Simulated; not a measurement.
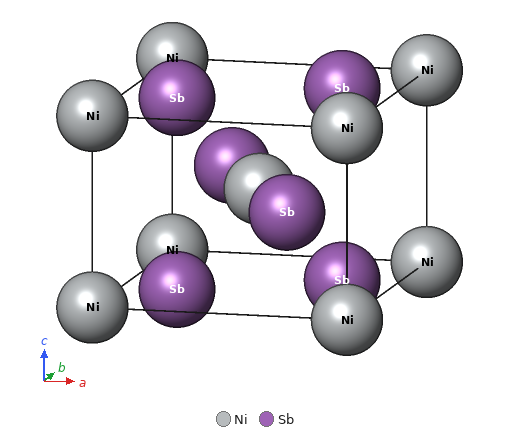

We look at a spheres-only model of the crystal slightly off an axis. The frame is the conventional unit cell; atoms at its boundary are shown with their periodic copies. Cell: a = 5.24 Å, b = 6.37 Å, c = 3.89 Å, α = 90.00°, β = 90.00°, γ = 90.00°.

The structure was taken from a structure as deposited in the Crystallography Open Database. Earlier steps of the study may have refined or changed the cell and positions. It went into a calculation with the program.

Question: What can be read from this drawing?

Answer: Composition: NiSb$_{2}$. The atoms follow space group Pnnm (No. 58); the Bravais lattice is primitive orthorhombic. Atoms per cell: 6 (2 Ni, 4 Sb). Ni sits among six Sb in a distorted octahedral arrangement at about 2.6 Å. Around each Sb lie three Ni and one Sb in a distorted tetrahedral arrangement (about 2.6 Å to Ni, 2.9 Å to Sb).

Setup: unnamed code, DFT LDA, scalar-relativistic, plane waves, PAW; a kinetic-energy cutoff of 420 eV, an 8×6×10 grid in reciprocal space, Gaussian smearing of 0.1 eV, no spin polarisation (a spin-restricted run, not always the ground state).

Question: Metal or not?

Answer: A metal: bands cross the Fermi level.

Question: What net charge does each kind of atom have (Bader)?

Answer: Ni -0.36 e; Sb +0.18 e.

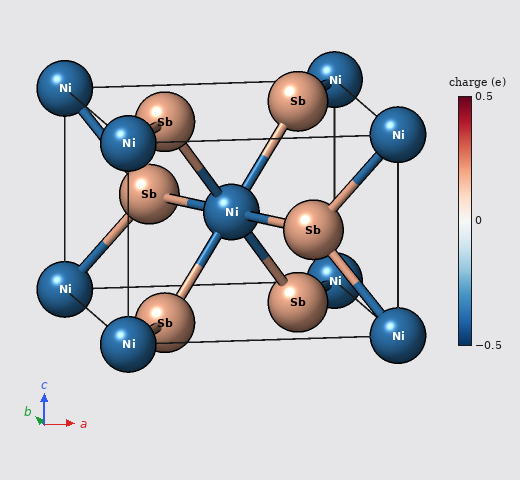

The atoms coloured by those charges. The run's cell of 6 atoms is drawn.

Question: Can this geometry be taken as optimised?

Answer: No. The largest force is 0.07 eV/Å, on Sb. The pressure is -6.5 GPa, so the cell would contract.

The LDA single point behind this (6 atoms in its input) took 3.6 min of wall time on one thread (processor not recorded). The program was a development build.
